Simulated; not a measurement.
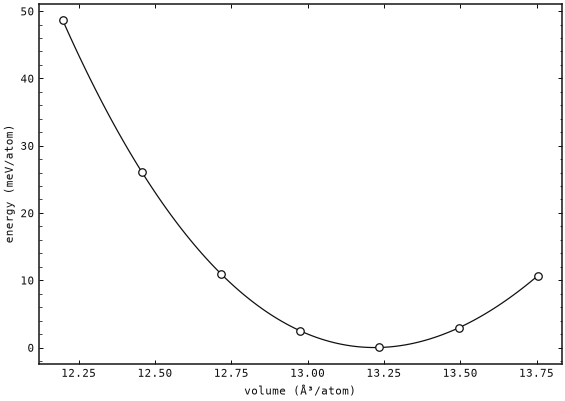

The plot gives the computed energy against volume for KNbO₃, space group P4mm (No. 99).

Structure:
```yaml
crystal:
  lattice:
    - [3.99600, 0.00000, 0.00000]
    - [0.00000, 3.99600, 0.00000]
    - [0.00000, 0.00000, 4.06300]
  atoms:
    - { symbol: Nb, position: [0.50000, 0.50000, 0.50000] }
    - { symbol: K, position: [0.00000, 0.00000, 0.01800] }
    - { symbol: O, position: [0.00000, 0.50000, 0.54000] }
    - { symbol: O, position: [0.50000, 0.00000, 0.54000] }
    - { symbol: O, position: [0.50000, 0.50000, 0.04400] }
```

How it was computed, with an electronic-structure code: all-electron LAPW DFT, no spin polarisation; energies at scaled volumes of the given cell, shape and fractions fixed, counted from the fit's minimum, third-order Birch-Murnaghan fit. Level: PBE.

- k mesh: 7×7×7
- occupations: Fermi–Dirac
- smearing width: 0.05 eV
- potentials: all electron LAPW, scalar relativistic
- program settings: basis error eV/atom 0.001

From this curve and the settings, what does the calculation give for the pressure at the same points?

The pressure falls from 16.41 GPa at volume 12.20 Å³/atom to −6.18 GPa at 13.75 Å³/atom, and changes sign near 13.22 Å³/atom.

```
volume (Å³/atom)  pressure (GPa)
           12.20           16.41
           12.46           11.56
           12.72            7.22
           12.98            3.31
           13.24           -0.20
           13.49           -3.35
           13.75           -6.18
```

Keep in mind: shape and atomic fractions are frozen while scaling, which makes layered, chain and framework solids too stiff.

Run time: the PBE equation of state behind this (5 atoms in its input) took 3 min on 4 threads of Intel Xeon Platinum 8375C (Ice Lake). The host was shared, and the program was a development build.
